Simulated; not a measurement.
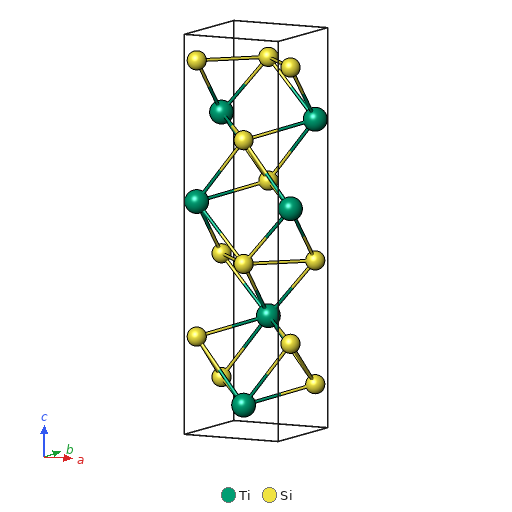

System: TiSi₂, space group Cmcm (No. 63). The picture shows the cell.

Structure:
```yaml
crystal:
  lattice:
    - [-3.54761, 0.00000, 0.00000]
    - [0.00000, 0.00000, -3.57922]
    - [0.00000, -13.56069, 0.00000]
  atoms:
    - { symbol: Ti, position: [0.00000, 0.25000, 0.57332] }
    - { symbol: Ti, position: [0.50000, 0.25000, 0.07332] }
    - { symbol: Ti, position: [0.00000, 0.75000, 0.77968] }
    - { symbol: Ti, position: [0.50000, 0.75000, 0.27968] }
    - { symbol: Si, position: [0.00000, 0.25000, 0.23565] }
    - { symbol: Si, position: [0.50000, 0.25000, 0.73565] }
    - { symbol: Si, position: [0.00000, 0.75000, 0.11735] }
    - { symbol: Si, position: [0.50000, 0.75000, 0.61735] }
    - { symbol: Si, position: [0.00000, 0.25000, 0.92633] }
    - { symbol: Si, position: [0.50000, 0.25000, 0.42633] }
    - { symbol: Si, position: [0.00000, 0.75000, 0.42667] }
    - { symbol: Si, position: [0.50000, 0.75000, 0.92667] }
```

Calculation: rigid slide of a crystal across a plane by tilting cell vector c, one fault a cell, unrelaxed, by plane-wave density functional theory with PAW datasets, free energies less that of the undisturbed cell; scalar-relativistic. Level: PBE, no spin polarisation.

| setting | value |
| --- | --- |
| wave cutoff | 420 eV |
| k mesh | 13×13×4 |
| occupations | Gaussian |
| smearing width | 0.15 eV |
| k shift | (0, 0, 0) (mesh steps) |
| start | relaxed |
| height of the cut | 0 (fraction of cell vector c) |
| slip vector | (0, 1) (multiples of cell vectors a and b) |

The points at slip 0.6 and 0.8 follow from computed ones by symmetry.

What does the calculation give for the fault energy and shear traction against slip? The slip takes the values 0.0, 0.1, 0.2, 0.4, 0.6, 0.8.

The highest fault energy among the points, a lower bound to the barrier to rigid slip along this vector, is 3820 mJ/m² at slip 0.4; no local minimum, hence no metastable fault, shows among the points. The shear traction goes from 0.00 GPa at slip 0.0 to −30.77 GPa at 0.8, not monotonically, with a high of 30.96 GPa at 0.4 and a low of −30.96 GPa at 0.6.

```
slip (fraction of the slip vector)  fault energy (mJ/m²)  shear traction (GPa)
                               0.0                   0.0                  0.00
                               0.1                 307.5                 16.94
                               0.2                1166.3                 30.77
                               0.4                3818.2                 30.96
                               0.6                3818.2                -30.96
                               0.8                1166.3                -30.77
```

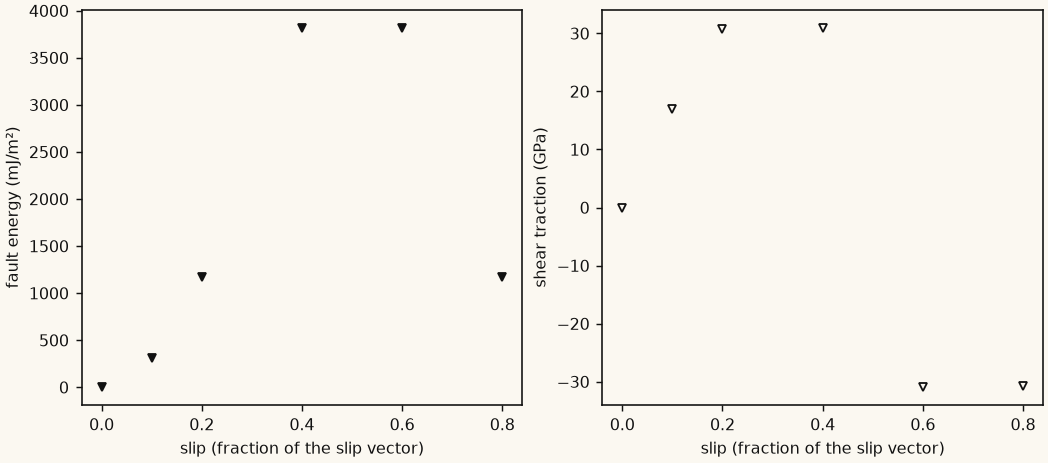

Timing: 4 of the runs behind this (PBE single point; inputs of 12 atoms) took 84 s to 3.1 min of wall time each, on 2 threads of Intel Xeon at 2.5 GHz (Skylake/Cascade Lake). Launch command: `dft run input.yaml --threads 2 --pin off --max-ram 5120MiB --backend cpu --events-out ev --progress --plain --runs-dir out`. The hosts were shared, so the times are rough. The program was a development build.
